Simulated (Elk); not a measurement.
# Band-structure calculation of Bi2Pd (part 2 of 2)

The same run, continued: Bi2Pd (3 atoms in the cell); DFT, PBE, all-electron APW+lo, speed of light scaled, Dirac cores, scalar-relativistic bands, no spin polarisation (Elk 11.2.3 (patched build)); R·Gmax 7.5, 13×13×13 k-mesh. The structure derives from an entry of the Crystallography Open Database. It belongs to a series of runs on one base structure; here: speed of light scaled by 2.

Geometry of the input (Å; fractional positions):
```
-1.6810  1.6810  6.4915
1.6810  -1.6810  6.4915
1.6810  1.6810  -6.4915
Bi 0.3630  0.3630  0.0000
Bi 0.6370  0.6370  0.0000
Pd 0.0000  0.0000  0.0000
```

**INFO.OUT, continued**
```
Charges :
 core                        :    164.0000000
 valence                     :    48.00000000
 interstitial                :    5.772999900
 muffin-tins (core leakage)
  species : 1 (Bi)
   atom 1                    :    81.14880783     (  0.1162029779E-02)
   atom 2                    :    81.14880783     (  0.1162029779E-02)
  species : 2 (Pd)
   atom 1                    :    43.92938443     ( -0.2357184286E-05)
 total in muffin-tins        :    206.2270001
 total calculated charge     :    211.9973090
 total charge                :    212.0000000
 error                       :   0.2691034105E-02

RMS change in Kohn-Sham potential (target) :   0.3717128119     (  0.1000000000E-05)
Absolute change in total energy (target)   :    1.104113871     (  0.1000000000E-04)

[... loops left out ...]

┌──────────────────┐
│ Loop number : 19 │
└──────────────────┘

Energies :
 Fermi                       :     0.31809972998114
 sum of occupied eigenvalues :     -27826.288940490
 electron kinetic            :      47165.349152719
 core electron kinetic       :      46695.607563501
 Coulomb                     :     -92070.592146255
 Coulomb potential           :     -73821.100359427
 nuclear-nuclear             :     -4037.3748861835
 electron-nuclear            :     -102325.62317381
 Hartree                     :      14292.405913737
 Madelung                    :     -55160.041966541
 xc potential                :     -1170.5377337822
 exchange                    :     -880.78906412746
 correlation                 :     -12.801241301982
 electron entropic           :    -0.56259577686593E-03
 total energy                :     -45798.833861561

Charges :
 core                        :    164.0000000
 valence                     :    48.00000000
 interstitial                :    5.135688348
 muffin-tins (core leakage)
  species : 1 (Bi)
   atom 1                    :    80.90707301     (  0.1129760796E-02)
   atom 2                    :    80.90707301     (  0.1129760796E-02)
  species : 2 (Pd)
   atom 1                    :    45.05016563     ( -0.2357449411E-05)
 total in muffin-tins        :    206.8643117
 total calculated charge     :    211.9973301
 total charge                :    212.0000000
 error                       :   0.2669900120E-02

RMS change in Kohn-Sham potential (target) :   0.8231039469E-07 (  0.1000000000E-05)
Absolute change in total energy (target)   :   0.9800343832E-05 (  0.1000000000E-04)

Convergence targets achieved

┌──────────────────┐
│ Loop number : 20 │
└──────────────────┘

Energies :
 Fermi                       :     0.31809972841614
 sum of occupied eigenvalues :     -27826.288940847
 electron kinetic            :      47165.349154757
 core electron kinetic       :      46695.607564460
 Coulomb                     :     -92070.592147855
 Coulomb potential           :     -73821.100358141
 nuclear-nuclear             :     -4037.3748861835
 electron-nuclear            :     -102325.62317838
 Hartree                     :      14292.405916709
 Madelung                    :     -55160.041968784
 xc potential                :     -1170.5377374629
 exchange                    :     -880.78906425537
 correlation                 :     -12.801241302779
 electron entropic           :    -0.56259575467347E-03
 total energy                :     -45798.833861252

Charges :
 core                        :    164.0000000
 valence                     :    48.00000000
 interstitial                :    5.135688262
 muffin-tins (core leakage)
  species : 1 (Bi)
   atom 1                    :    80.90707296     (  0.1129760793E-02)
   atom 2                    :    80.90707296     (  0.1129760793E-02)
  species : 2 (Pd)
   atom 1                    :    45.05016582     ( -0.2357449858E-05)
 total in muffin-tins        :    206.8643117
 total calculated charge     :    211.9973301
 total charge                :    212.0000000
 error                       :   0.2669900156E-02

┌──────────────────────────────┐
│ Self-consistent loop stopped │
└──────────────────────────────┘

Warning : core states of species 1 leak from the muffin-tin :   0.1129760793E-02

Wrote STATE.OUT
```

**File EVALCORE.OUT**
```
Species :    1 (Bi), atom :    1
 n =  1, l =  0, k =  1 :   -3050.906472
 n =  2, l =  0, k =  1 :   -522.2689579
 n =  2, l =  1, k =  1 :   -502.8825474
 n =  2, l =  1, k =  2 :   -485.4159578
 n =  3, l =  0, k =  1 :   -125.1046694
 n =  3, l =  1, k =  1 :   -115.9603250
 n =  3, l =  1, k =  2 :   -112.0995855
 n =  3, l =  2, k =  2 :   -95.49521498
 n =  3, l =  2, k =  3 :   -94.50051906
 n =  4, l =  0, k =  1 :   -27.87923012
 n =  4, l =  1, k =  1 :   -23.85471978
 n =  4, l =  1, k =  2 :   -22.91581830
 n =  4, l =  2, k =  2 :   -15.68020190
 n =  4, l =  2, k =  3 :   -15.46573365
 n =  4, l =  3, k =  3 :   -5.743864827
 n =  4, l =  3, k =  4 :   -5.690825184
 n =  5, l =  0, k =  1 :   -4.382526252
 n =  5, l =  1, k =  1 :   -3.005770951
 n =  5, l =  1, k =  2 :   -2.826240375

Species :    1 (Bi), atom :    2
 n =  1, l =  0, k =  1 :   -3050.906472
 n =  2, l =  0, k =  1 :   -522.2689579
 n =  2, l =  1, k =  1 :   -502.8825474
 n =  2, l =  1, k =  2 :   -485.4159578
 n =  3, l =  0, k =  1 :   -125.1046694
 n =  3, l =  1, k =  1 :   -115.9603250
 n =  3, l =  1, k =  2 :   -112.0995855
 n =  3, l =  2, k =  2 :   -95.49521498
 n =  3, l =  2, k =  3 :   -94.50051906
 n =  4, l =  0, k =  1 :   -27.87923012
 n =  4, l =  1, k =  1 :   -23.85471978
 n =  4, l =  1, k =  2 :   -22.91581830
 n =  4, l =  2, k =  2 :   -15.68020190
 n =  4, l =  2, k =  3 :   -15.46573365
 n =  4, l =  3, k =  3 :   -5.743864827
 n =  4, l =  3, k =  4 :   -5.690825184
 n =  5, l =  0, k =  1 :   -4.382526252
 n =  5, l =  1, k =  1 :   -3.005770951
 n =  5, l =  1, k =  2 :   -2.826240375

Species :    2 (Pd), atom :    1
 n =  1, l =  0, k =  1 :   -867.1778892
 n =  2, l =  0, k =  1 :   -124.4064484
 n =  2, l =  1, k =  1 :   -115.4861640
 n =  2, l =  1, k =  2 :   -114.0960865
 n =  3, l =  0, k =  1 :   -22.07303438
 n =  3, l =  1, k =  1 :   -18.51935162
 n =  3, l =  1, k =  2 :   -18.27836145
 n =  3, l =  2, k =  2 :   -11.78554240
 n =  3, l =  2, k =  3 :   -11.73448699
```

**File EFG.OUT**
```
(electric field gradient tensor is in Cartesian coordinates)


Species :    1 (Bi), atom :    1

 EFG tensor :
 -0.2849396605E-01  0.1363638383E-15  0.2396002636E-16
  0.1363638383E-15 -0.2849396605E-01  0.1873828427E-16
  0.2396002636E-16  0.1873828427E-16  0.5698793210E-01
 trace :   0.4996003611E-15
 eigenvalues :
 -0.2849396605E-01 -0.2849396605E-01  0.5698793210E-01


Species :    1 (Bi), atom :    2

 EFG tensor :
 -0.2849396605E-01  0.1449413635E-15  0.1010967448E-16
  0.1449413635E-15 -0.2849396605E-01  0.1704436354E-16
  0.1010967448E-16  0.1704436354E-16  0.5698793210E-01
 trace :  -0.2289834988E-15
 eigenvalues :
 -0.2849396605E-01 -0.2849396605E-01  0.5698793210E-01


Species :    2 (Pd), atom :    1

 EFG tensor :
 -0.8909911628E-01  0.9138431855E-17 -0.2936373095E-16
  0.9138431855E-17 -0.8909911628E-01 -0.5801313275E-17
 -0.2936373095E-16 -0.5801313275E-17  0.1781982326
 trace :  -0.1387778781E-14
 eigenvalues :
 -0.8909911628E-01 -0.8909911628E-01  0.1781982326
```

**File LINENGY.OUT**
```
Species : 1 (Bi), atom : 1
 APW functions :
  l = 0, energy derivative = 0 :   0.1500000000
  l = 1, energy derivative = 0 :   0.1500000000
  l = 2, energy derivative = 0 :   0.1500000000
  l = 3, energy derivative = 0 :   0.1500000000
  l = 4, energy derivative = 0 :   0.1500000000
  l = 5, energy derivative = 0 :   0.1500000000
  l = 6, energy derivative = 0 :   0.1500000000
  l = 7, energy derivative = 0 :   0.1500000000
  l = 8, energy derivative = 0 :   0.1500000000
 local-orbital functions :
  l.o. = 1, l = 0, energy derivative = 0 :   0.1500000000
  l.o. = 1, l = 0, energy derivative = 1 :   0.1500000000
  l.o. = 2, l = 1, energy derivative = 0 :   0.1500000000
  l.o. = 2, l = 1, energy derivative = 1 :   0.1500000000
  l.o. = 3, l = 2, energy derivative = 0 :   0.1500000000
  l.o. = 3, l = 2, energy derivative = 1 :   0.1500000000
  l.o. = 4, l = 2, energy derivative = 0 :   0.1500000000
  l.o. = 4, l = 2, energy derivative = 0 :  -0.6364839034
  l.o. = 5, l = 0, energy derivative = 0 :   0.1500000000
  l.o. = 5, l = 0, energy derivative = 0 :   0.2276728488

Species : 1 (Bi), atom : 2
 APW functions :
  l = 0, energy derivative = 0 :   0.1500000000
  l = 1, energy derivative = 0 :   0.1500000000
  l = 2, energy derivative = 0 :   0.1500000000
  l = 3, energy derivative = 0 :   0.1500000000
  l = 4, energy derivative = 0 :   0.1500000000
  l = 5, energy derivative = 0 :   0.1500000000
  l = 6, energy derivative = 0 :   0.1500000000
  l = 7, energy derivative = 0 :   0.1500000000
  l = 8, energy derivative = 0 :   0.1500000000
 local-orbital functions :
  l.o. = 1, l = 0, energy derivative = 0 :   0.1500000000
  l.o. = 1, l = 0, energy derivative = 1 :   0.1500000000
  l.o. = 2, l = 1, energy derivative = 0 :   0.1500000000
  l.o. = 2, l = 1, energy derivative = 1 :   0.1500000000
  l.o. = 3, l = 2, energy derivative = 0 :   0.1500000000
  l.o. = 3, l = 2, energy derivative = 1 :   0.1500000000
  l.o. = 4, l = 2, energy derivative = 0 :   0.1500000000
  l.o. = 4, l = 2, energy derivative = 0 :  -0.6364839034
  l.o. = 5, l = 0, energy derivative = 0 :   0.1500000000
  l.o. = 5, l = 0, energy derivative = 0 :   0.2276728488

Species : 2 (Pd), atom : 1
 APW functions :
  l = 0, energy derivative = 0 :   0.1500000000
  l = 1, energy derivative = 0 :   0.1500000000
  l = 2, energy derivative = 0 :   0.1500000000
  l = 3, energy derivative = 0 :   0.1500000000
  l = 4, energy derivative = 0 :   0.1500000000
  l = 5, energy derivative = 0 :   0.1500000000
  l = 6, energy derivative = 0 :   0.1500000000
  l = 7, energy derivative = 0 :   0.1500000000
  l = 8, energy derivative = 0 :   0.1500000000
 local-orbital functions :
  l.o. = 1, l = 0, energy derivative = 0 :   0.1500000000
  l.o. = 1, l = 0, energy derivative = 1 :   0.1500000000
  l.o. = 2, l = 1, energy derivative = 0 :   0.1500000000
  l.o. = 2, l = 1, energy derivative = 1 :   0.1500000000
  l.o. = 3, l = 2, energy derivative = 0 :   0.1500000000
  l.o. = 3, l = 2, energy derivative = 1 :   0.1500000000
  l.o. = 4, l = 0, energy derivative = 0 :   0.1500000000
  l.o. = 4, l = 0, energy derivative = 0 :   -2.615976587
  l.o. = 5, l = 1, energy derivative = 0 :   0.1500000000
  l.o. = 5, l = 1, energy derivative = 0 :   -1.493394228
  l.o. = 6, l = 2, energy derivative = 0 :   0.1500000000
  l.o. = 6, l = 2, energy derivative = 0 :   0.2329290275
```

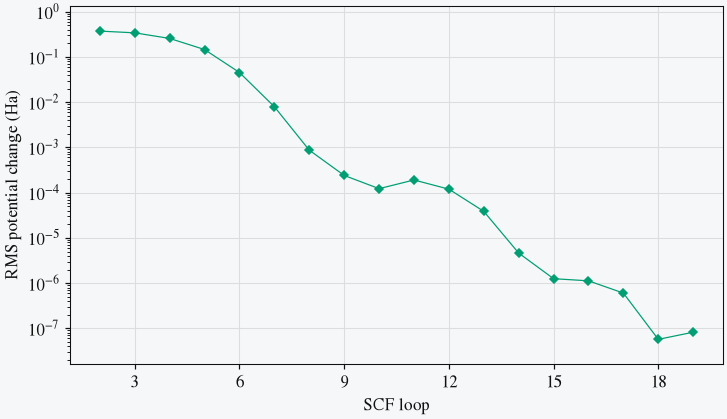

Figure 1. Convergence of the self-consistent field: RMS potential change against the SCF loop. The residual falls almost steadily, with no more than small rises.

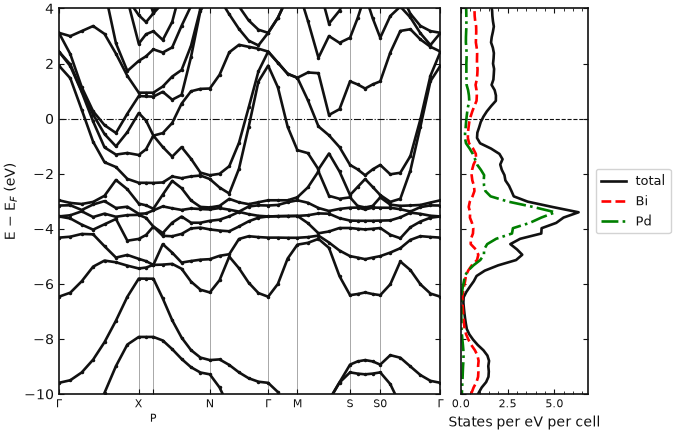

Figure 2. Band structure along Γ–X–P–N–Γ–M–S–S0–Γ and density of states (resolved by atom and angular momentum inside the muffin-tin spheres), with energies from the Fermi level. Bands cross the Fermi level: a metal at this level of theory.

**Summary**

- outcome: converged
- space group (tolerance 0.01 Å): I4/mmm (139)
- total energy: −45798.833861 hartree
- Fermi energy: 0.318100 hartree
- electronic character: metal
- hardware: 1 thread of Arm Neoverse V2, 24 GiB of memory available, shared host
- wall time: 2.3 min
- peak memory: 0.19 GiB

Warnings of the run: core states of species 1 leak from the muffin-tin. Spin–orbit coupling is left out, which matters for Bi.
